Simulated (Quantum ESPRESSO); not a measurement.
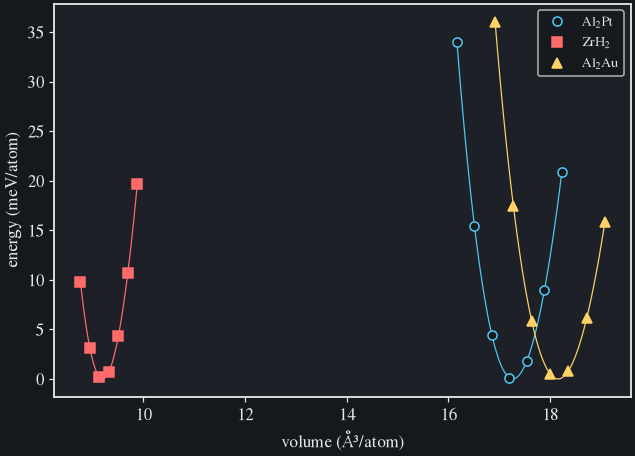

Caption: Energy against volume, with one curve for each compound, for Al₂Au, Al₂Pt and ZrH₂ (all in space group Fm-3m (No. 225)).

Settings that differ: Al2Pt: density cutoff 4080 eV, wave cutoff 1020 eV, k mesh 5×5×5; ZrH2: density cutoff 3810 eV, wave cutoff 952 eV, k mesh 8×8×8; Al2Au: density cutoff 4080 eV, wave cutoff 1020 eV, k mesh 5×5×5.

The fitted equilibrium volumes, smallest first, are ZrH₂ 9.20, Al₂Pt 17.27, Al₂Au 18.16 Å³/atom. The fitted bulk moduli, smallest first, are Al₂Au 119.5, Al₂Pt 137.6, ZrH₂ 140.2 GPa.

Method: plane-wave DFT, no spin polarisation; energies at scaled volumes of the given cell, shape and fractions fixed, counted from the fit's minimum, third-order Birch-Murnaghan fit (Quantum ESPRESSO 7.5). Level: r2SCAN.

| setting | value |
| --- | --- |
| occupations | Fermi–Dirac |
| smearing width | 0.05 eV |
| potentials | SG15 PBE 1.2 |

Note: coarse k mesh (Al2Pt, Al2Au); potentials made for another functional; spin-orbit coupling left out, heavy elements (Al2Pt, Al2Au).

Cost: 3 timed runs behind this (r2SCAN equation of state; inputs of 3 atoms) took 15 to 27 min of wall time each, on 2 MPI ranks of various Arm Neoverse and Intel Xeon processors. Launch command: `OMP_NUM_THREADS=1 mpirun -n 2 pw.x -nk 2 -in pw.in > pw.out`. The hosts were shared with other jobs, which can slow a run.
